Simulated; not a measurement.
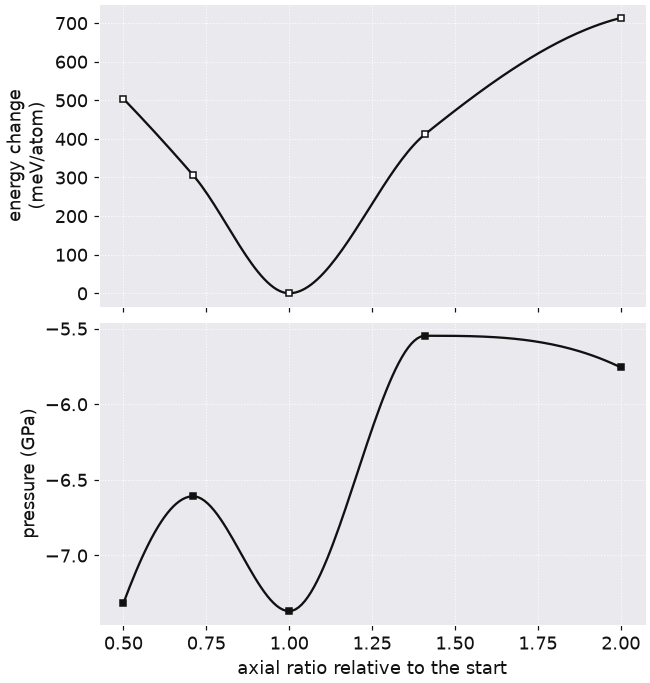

The figure shows the energy change and pressure against relative axial ratio for InP, space group Fm-3m (No. 225).

The given structure:
```yaml
crystal:
  lattice:
    - [0.00000, 2.85500, 2.85500]
    - [2.85500, 0.00000, 2.85500]
    - [2.85500, 2.85500, 0.00000]
  atoms:
    - { symbol: In, position: [0.00000, 0.00000, 0.00000] }
    - { symbol: P, position: [0.50000, 0.50000, 0.50000] }
```

Computed with an electronic-structure code: deformation of a crystal at fixed volume, lengths along the axis scaled against those across it, fractional coordinates fixed, by plane-wave density functional theory with PAW datasets, free energies less that of the undisturbed cell, pressure positive in compression; scalar-relativistic. Level: r2SCAN, no spin polarisation.

```csv
setting,value
wave cutoff,500 eV
k mesh,16×16×16
occupations,Gaussian
smearing width,0.15 eV
k shift,"(0, 0, 0) (mesh steps)"
start,as given
path,trigonal
axis direction,"(0.5774, 0.5774, 0.5774) (Cartesian unit vector)"
```

**Where does the curve of the energy change have its lowest point?**

The lowest computed point is at relative axial ratio 1.00 (0 meV/atom), and no other minimum shows among the points.

**Read off the course of the pressure.**

It goes from −7.316 GPa at relative axial ratio 0.50 to −5.757 GPa at 2.00, not monotonically, with a low of −7.368 GPa at 1.00 and a high of −5.548 GPa at 1.41.

Note: reference crystal is not relaxed.

Time and hardware: 5 of the runs behind this (r2SCAN single point; inputs of 2 atoms) took 10 to 29 s of wall time each (median 20 s), on one thread (processor not recorded). The program was a development build.
